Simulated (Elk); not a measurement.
**Single-point calculation, with input and output: CsO2**

CsO2 (3 atoms in the cell), computed with DFT, PBE, all-electron APW+lo, Dirac cores, scalar-relativistic bands with second-variational spin-orbit coupling (Elk 11.2.3 (patched build)).

The structure derives from an entry of the Crystallography Open Database. The run did not end well.

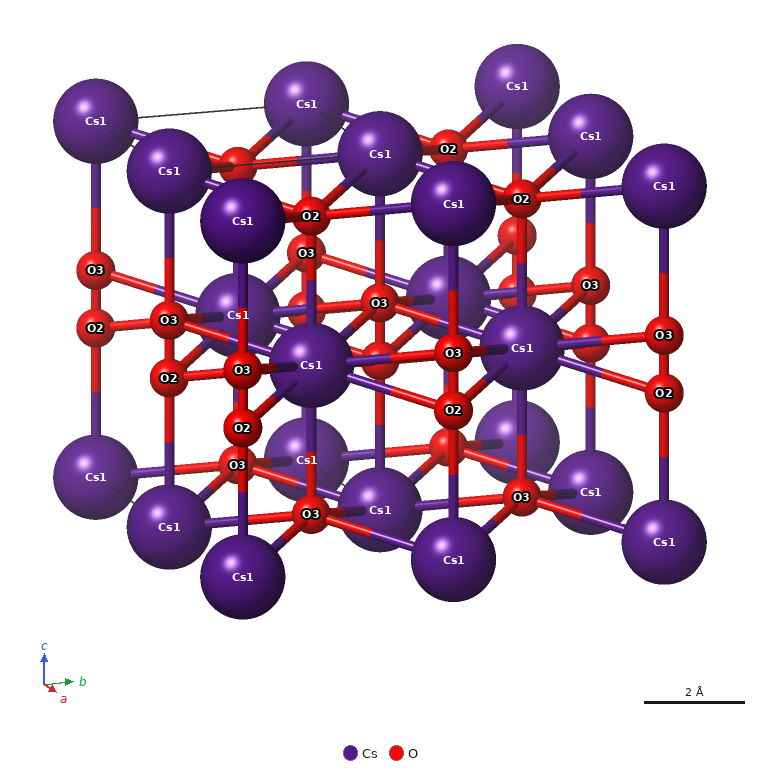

Figure 1. The input geometry (ball-and-stick view of the cell 2 times as large as that of the calculation, set on its symmetry axes, repeated 2 × 2 × 1, seen slightly off an axis; atoms are numbered from 1 in the order of the input). Near neighbours in the crystal (not all of them lie inside the picture): Cs has 10 O at 3.08 to 3.22 Å; O has 5 Cs at 3.08 to 3.22 Å and 1 O at 1.19 Å.

What the run reported

- outcome: stopped at the time limit
- space group (tolerance 0.01 Å): I4/mmm (139)
- hardware: 1 thread of Arm Neoverse N1, 54 GiB of memory available, shared host
- wall time: 15 min
- peak memory: 0.38 GiB

The run was cut off by its time limit, so the output is incomplete.

Input file (elk.in)
```
tasks
  0
  21
  115
  110

xctype
  20

rgkmax
  7.5

gmaxvr
  14.0

lmaxapw
  8

lmaxo
  6

lmaxi
  3

nrmtscf
  1.5

nempty
  12

epspot
  1e-06

epsengy
  1e-05

maxscl
  120

lradstp
  4

swidth
  0.002

solscf
  1

tforce
  .false.

spinorb
  .true.

sppath
  './'

avec
  -4.23015192997 4.23015192997 6.94474350800
  4.23015192997 -4.23015192997 6.94474350800
  4.23015192997 4.23015192997 -6.94474350800

atoms
  2
  'Cs.in'
  1
  0.000000000000 0.000000000000 0.000000000000   0.000 0.000 0.000
  'O.in'
  2
  0.418900000000 0.418900000000 0.000000000000   0.000 0.000 0.000
  0.581100000000 0.581100000000 0.000000000000   0.000 0.000 0.000

ngridk
  10 10 10

plot1d
  9 110
  0.0000000000 0.0000000000 0.0000000000
  -0.0000000000 0.0000000000 0.5000000000
  0.2500000000 0.2500000000 0.2500000000
  -0.0000000000 0.5000000000 0.0000000000
  0.0000000000 0.0000000000 0.0000000000
  0.5000000000 0.5000000000 -0.5000000000
  0.3427554676 0.6572445324 -0.3427554676
  -0.3427554676 0.3427554676 0.3427554676
  0.0000000000 0.0000000000 0.0000000000
```

Launch command:
```bash
OMP_NUM_THREADS=1 elk
```

INFO.OUT (set-up, first and last loops)
```
┌─────────────────────────┐
│ Elk code version 11.2.3 │
└─────────────────────────┘

All units are atomic (Hartree, Bohr, etc.)

┌─────────────────────────────────────────────────┐
│ Ground-state run starting from atomic densities │
└─────────────────────────────────────────────────┘

Lattice vectors :
  -4.230151930       4.230151930       6.944743508
   4.230151930      -4.230151930       6.944743508
   4.230151930       4.230151930      -6.944743508

Reciprocal lattice vectors :
  0.1988046927E-16  0.7426666242      0.4523698607
  0.7426666242      0.1988046927E-16  0.4523698607
  0.7426666242      0.7426666242     -0.1884435355E-16

Unit cell volume      :    497.0821102
Brillouin zone volume :   0.4990125542

Muffin-tin inner radius fraction :   0.1000000000E-01

Nuclei treated as point charges

Species : 1 (Cs)
 parameters loaded from : Cs.in
 name : caesium
 nuclear charge    :   -55.00000000
 electronic charge :    55.00000000
 atomic mass :    242271.8146
 muffin-tin radius :    1.660000000
 number of radial points in muffin-tin :   1049
 inner part over the whole radius :   0.9539302429E-02
 number on inner part of muffin-tin    :    745
 approximate nuclear radius :   0.9115647269E-04
 number of mesh points to nuclear radius :    408
 atomic positions (lattice), magnetic fields (Cartesian) :
  1 :   0.00000000  0.00000000  0.00000000    0.00000000  0.00000000  0.00000000

Species : 2 (O)
 parameters loaded from : O.in
 name : oxygen
 nuclear charge    :   -8.000000000
 electronic charge :    8.000000000
 atomic mass :    29165.12205
 muffin-tin radius :    1.070000000
 number of radial points in muffin-tin :    449
 inner part over the whole radius :   0.9057393713E-02
 number on inner part of muffin-tin    :    305
 approximate nuclear radius :   0.5115538663E-04
 number of mesh points to nuclear radius :    144
 atomic positions (lattice), magnetic fields (Cartesian) :
  1 :   0.41890000  0.41890000  0.00000000    0.00000000  0.00000000  0.00000000
  2 :  -0.41890000 -0.41890000  0.00000000    0.00000000  0.00000000  0.00000000

Total number of atoms per unit cell :    3
Total muffin-tin volume :    29.42366252
 ratio of muffin-tin to unit cell volume :   0.5919276094E-01

Spin treatment :
 spin-polarised
 spin-orbit coupling
 global magnetic field (Cartesian) :    0.000000000       0.000000000       0.000000000
 non-collinear magnetisation

Number of Bravais lattice symmetries :   16
Number of crystal symmetries         :   16
Crystal has inversion symmetry
Real symmetric eigensolver will be used

k-point grid :     10    10    10
k-point offset :    0.000000000       0.000000000       0.000000000
k-point set is reduced with full crystal symmetry group
Total number of k-points :      102

Muffin-tin radius times maximum |G+k| :    7.500000000
 using average radius
Maximum |G+k| for APW functions       :    5.921052632
Maximum (1/2)|G+k|²                   :    17.52943213
Maximum |G| for potential and density :    14.00000000
Constant for pseudocharge density :    6
 order of it for each species :   13  11
 order of it for pair densities of each species (exact exchange by exxq0 0: 13) :   13   7
Radial integration step length :    4

G-vector grid sizes :     42    42    42
Number of G-vectors :    23095

Maximum angular momentum used for
 APW functions            :    8
 outer part of muffin-tin :    6
 inner part of muffin-tin :    3

Total nuclear charge    :   -71.00000000
Total core charge       :    40.00000000
Total valence charge    :    31.00000000
Total excess charge     :    0.000000000
Total electronic charge :    71.00000000

Effective Wigner radius, rₛ :    1.186753146

Number of empty states         :     36
Total number of valence states :    104
Total number of core states    :     40

Third-order local-orbitals added for an l without core states : T
Total number of local-orbitals :     48

Exchange-correlation functional :     20     0     0
 Perdew-Burke-Ernzerhof, Phys. Rev. Lett. 77, 3865 (1996)
 gradient requirement :    1
 generalised gradient approximation (GGA)

Smearing type :    3
 Fermi-Dirac
Smearing width :   0.2000000000E-02
Effective electronic temperature (K) :    631.5500496

Mixing type :    3
 Broyden mixing, J. Phys. A: Math. Gen. 17, L317 (1984)

Kohn-Sham potential initialised from atomic data

┌──────────────────────────────┐
│ Self-consistent loop started │
└──────────────────────────────┘

┌─────────────────┐
│ Loop number : 1 │
└─────────────────┘

Energies :
 Fermi                       :    -0.92505719528326E-01
 sum of occupied eigenvalues :     -4862.2134943984
 electron kinetic            :      8624.2871404586
 core electron kinetic       :      8172.3488549695
 Coulomb                     :     -16344.559328806
 Coulomb potential           :     -12957.080179244
 nuclear-nuclear             :     -640.19267087610
 electron-nuclear            :     -18457.341107903
 Hartree                     :      2752.9744499732
 Madelung                    :     -9866.0192391839
 xc potential                :     -529.42045561310
 xc effective B-field        :    -0.49253769761685E-10
 external B-field            :      0.0000000000000
 exchange                    :     -213.51305849210
 correlation                 :     -3.6713235699866
 electron entropic           :    -0.32266367989539E-02
 total energy                :     -7937.4597970461
 (external B-field energy excluded from total)

Density of states at Fermi energy :    256.3368646
 (states/Hartree/unit cell)

Estimated indirect band gap :   0.4692927445E-04
 from k-point 35 to k-point 99
Estimated direct band gap   :   0.4720328133E-02
 at k-point 19

Charges :
 core                        :    40.00000000
 valence                     :    31.00000000
 interstitial                :    9.184307641
 muffin-tins (core leakage)
  species : 1 (Cs)
   atom 1                    :    52.80029783     (  0.2244137712E-01)
  species : 2 (O)
   atom 1                    :    4.507697263     (  0.6420736899E-04)
   atom 2                    :    4.507697263     (  0.6420736899E-04)
 total in muffin-tins        :    61.81569236
 total calculated charge     :    70.97811891
 total charge                :    71.00000000
 error                       :   0.2188109311E-01

Moments :
 interstitial                :   0.5293267646E-25 -0.4505730149E-25 -0.7096412613E-26
 muffin-tins
  species : 1 (Cs)
   atom 1                    :  -0.1733344653E-25  0.2000722524E-23  0.3329539589E-23
  species : 2 (O)
   atom 1                    :   0.4778232688E-20  0.3749704661E-20  0.5611438606E-21
   atom 2                    :   0.4778232688E-20  0.3749704661E-20  0.5611438606E-21
 total in muffin-tins        :   0.9556448042E-20  0.7501410045E-20  0.1125617261E-20
 total moment                :   0.9556500975E-20  0.7501364988E-20  0.1125610164E-20

┌─────────────────┐
│ Loop number : 2 │
└─────────────────┘

Energies :
 Fermi                       :    -0.11853330350105
 sum of occupied eigenvalues :     -4861.0379292926
 electron kinetic            :      8676.1898381769
 core electron kinetic       :      8174.8991696083
 Coulomb                     :     -16387.550778936
 Coulomb potential           :     -12944.255204257
 nuclear-nuclear             :     -640.19267087610
 electron-nuclear            :     -18556.131413942
 Hartree                     :      2808.7733058819
 Madelung                    :     -9915.4231768077
 xc potential                :     -592.97256321278
 xc effective B-field        :    -0.13150680003539E-09
 external B-field            :      0.0000000000000
 exchange                    :     -215.49987525694
 correlation                 :     -3.6994462929000
 electron entropic           :    -0.26798968860917E-02
 total energy                :     -7930.5629422060
 (external B-field energy excluded from total)

Density of states at Fermi energy :    208.9526394
 (states/Hartree/unit cell)

Estimated indirect band gap :   0.1771991737E-03
 from k-point 35 to k-point 56
Estimated direct band gap   :   0.5761538215E-02
 at k-point 19

Charges :
 core                        :    40.00000000
 valence                     :    31.00000000
 interstitial                :    8.604962664
 muffin-tins (core leakage)
  species : 1 (Cs)
   atom 1                    :    53.40368889     (  0.2274179290E-01)
  species : 2 (O)
   atom 1                    :    4.495674222     (  0.6415685408E-04)
   atom 2                    :    4.495674222     (  0.6415685408E-04)
 total in muffin-tins        :    62.39503734
 total calculated charge     :    70.97792431
 total charge                :    71.00000000
 error                       :   0.2207569428E-01

Moments :
 interstitial                :   0.4044913438E-25 -0.5252479431E-26  0.1706649662E-25
 muffin-tins
  species : 1 (Cs)
   atom 1                    :   0.6298201979E-24  0.2451737492E-23 -0.2309393837E-23
  species : 2 (O)
   atom 1                    :  -0.6030742707E-20  0.2841693416E-21   0.000000000
   atom 2                    :  -0.6030742707E-20  0.2841693416E-21  0.1419273792E-36
 total in muffin-tins        :  -0.1206085559E-19  0.5707904207E-21 -0.2309393837E-23
 total moment                :  -0.1206081514E-19  0.5707851683E-21 -0.2292327340E-23

RMS change in Kohn-Sham potential (target) :    1.933143346     (  0.1000000000E-05)
Absolute change in total energy (target)   :    6.896854840     (  0.1000000000E-04)

┌─────────────────┐
│ Loop number : 3 │
└─────────────────┘
```

File EVALCORE.OUT
```
Species :    1 (Cs), atom :    1
 n =  1, l =  0, k =  1 :   -1314.236702
 n =  2, l =  0, k =  1 :   -205.7353517
 n =  2, l =  1, k =  1 :   -193.5186904
 n =  2, l =  1, k =  2 :   -180.5715559
 n =  3, l =  0, k =  1 :   -42.45470605
 n =  3, l =  1, k =  1 :   -37.35323702
 n =  3, l =  1, k =  2 :   -34.87225230
 n =  3, l =  2, k =  2 :   -25.91192236
 n =  3, l =  2, k =  3 :   -25.38525322
 n =  4, l =  0, k =  1 :   -7.698166285
 n =  4, l =  1, k =  1 :   -5.868693153
 n =  4, l =  1, k =  2 :   -5.363591132

Species :    2 (O), atom :    1
 n =  1, l =  0, k =  1 :   -18.68981505

Species :    2 (O), atom :    2
 n =  1, l =  0, k =  1 :   -18.68981505
```

File LINENGY.OUT
```
Species : 1 (Cs), atom : 1
 APW functions :
  l = 0, energy derivative = 0 :   0.1500000000
  l = 1, energy derivative = 0 :   0.1500000000
  l = 2, energy derivative = 0 :   0.1500000000
  l = 3, energy derivative = 0 :   0.1500000000
  l = 4, energy derivative = 0 :   0.1500000000
  l = 5, energy derivative = 0 :   0.1500000000
  l = 6, energy derivative = 0 :   0.1500000000
  l = 7, energy derivative = 0 :   0.1500000000
  l = 8, energy derivative = 0 :   0.1500000000
 local-orbital functions :
  l.o. = 1, l = 0, energy derivative = 0 :   0.1500000000
  l.o. = 1, l = 0, energy derivative = 1 :   0.1500000000
  l.o. = 2, l = 1, energy derivative = 0 :   0.1500000000
  l.o. = 2, l = 1, energy derivative = 1 :   0.1500000000
  l.o. = 3, l = 2, energy derivative = 0 :   0.1500000000
  l.o. = 3, l = 2, energy derivative = 1 :   0.1500000000
  l.o. = 4, l = 2, energy derivative = 0 :   0.1500000000
  l.o. = 4, l = 2, energy derivative = 0 :   -2.338365341
  l.o. = 5, l = 0, energy derivative = 0 :   0.1500000000
  l.o. = 5, l = 0, energy derivative = 0 :  -0.9872000000
  l.o. = 6, l = 1, energy derivative = 0 :   0.1500000000
  l.o. = 6, l = 1, energy derivative = 0 :  -0.4810000000
  l.o. = 7, l = 3, energy derivative = 0 :   0.5000000000
  l.o. = 7, l = 3, energy derivative = 1 :   0.5000000000
  l.o. = 8, l = 3, energy derivative = 0 :   0.5000000000
  l.o. = 8, l = 3, energy derivative = 1 :   0.5000000000
  l.o. = 8, l = 3, energy derivative = 2 :   0.5000000000

Species : 2 (O), atom : 1
 APW functions :
  l = 0, energy derivative = 0 :   0.1500000000
  l = 1, energy derivative = 0 :   0.1500000000
  l = 2, energy derivative = 0 :   0.1500000000
  l = 3, energy derivative = 0 :   0.1500000000
  l = 4, energy derivative = 0 :   0.1500000000
  l = 5, energy derivative = 0 :   0.1500000000
  l = 6, energy derivative = 0 :   0.1500000000
  l = 7, energy derivative = 0 :   0.1500000000
  l = 8, energy derivative = 0 :   0.1500000000
 local-orbital functions :
  l.o. = 1, l = 0, energy derivative = 0 :   0.1500000000
  l.o. = 1, l = 0, energy derivative = 1 :   0.1500000000
  l.o. = 2, l = 1, energy derivative = 0 :   0.1500000000
  l.o. = 2, l = 1, energy derivative = 1 :   0.1500000000
  l.o. = 3, l = 0, energy derivative = 0 :   0.1500000000
  l.o. = 3, l = 0, energy derivative = 0 :  -0.8727000000
  l.o. = 4, l = 1, energy derivative = 0 :   0.1500000000
  l.o. = 4, l = 1, energy derivative = 1 :   0.1500000000
  l.o. = 4, l = 1, energy derivative = 2 :   0.1500000000

Species : 2 (O), atom : 2
 APW functions :
  l = 0, energy derivative = 0 :   0.1500000000
  l = 1, energy derivative = 0 :   0.1500000000
  l = 2, energy derivative = 0 :   0.1500000000
  l = 3, energy derivative = 0 :   0.1500000000
  l = 4, energy derivative = 0 :   0.1500000000
  l = 5, energy derivative = 0 :   0.1500000000
  l = 6, energy derivative = 0 :   0.1500000000
  l = 7, energy derivative = 0 :   0.1500000000
  l = 8, energy derivative = 0 :   0.1500000000
 local-orbital functions :
  l.o. = 1, l = 0, energy derivative = 0 :   0.1500000000
  l.o. = 1, l = 0, energy derivative = 1 :   0.1500000000
  l.o. = 2, l = 1, energy derivative = 0 :   0.1500000000
  l.o. = 2, l = 1, energy derivative = 1 :   0.1500000000
  l.o. = 3, l = 0, energy derivative = 0 :   0.1500000000
  l.o. = 3, l = 0, energy derivative = 0 :  -0.8727000000
  l.o. = 4, l = 1, energy derivative = 0 :   0.1500000000
  l.o. = 4, l = 1, energy derivative = 1 :   0.1500000000
  l.o. = 4, l = 1, energy derivative = 2 :   0.1500000000
```
